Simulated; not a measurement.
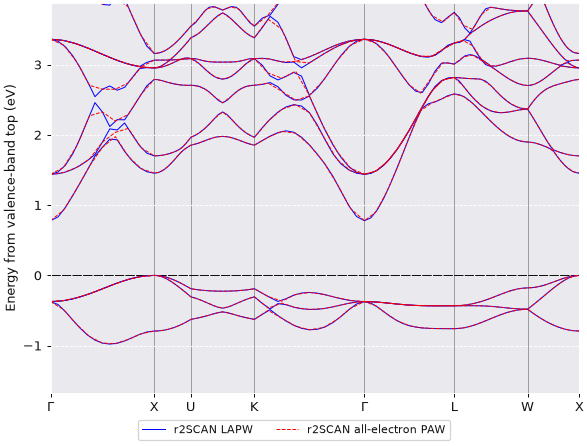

Band structures of Cs3Bi, space group Fm-3m (No. 225), 4 atoms in the cell, by two methods on the same cell. Each is counted from its own valence-band top.

> What changes from one method to the other?

The gap hardly changes: r2SCAN LAPW gives a gap of 0.78 eV along the path and r2SCAN all-electron PAW gives a gap of 0.78 eV along the path.

Settings. r2SCAN LAPW: DFT, r2SCAN, all-electron LAPW, scalar-relativistic, no spin polarisation, 8×8×8 k mesh. r2SCAN all-electron PAW: DFT, r2SCAN, all-electron PAW with datasets made for the crystal, scalar-relativistic, no spin polarisation, 8×8×8 k mesh, 300 eV cutoff.

Spin-orbit coupling is left out, which matters for Bi.

Time and hardware: of two timed runs behind this (inputs of 4 atoms), the shorter took 52 s of wall time and the longer 2.3 min, on one thread of Intel Xeon 6975P-C (Granite Rapids). The hosts were shared, and the program was a development build.
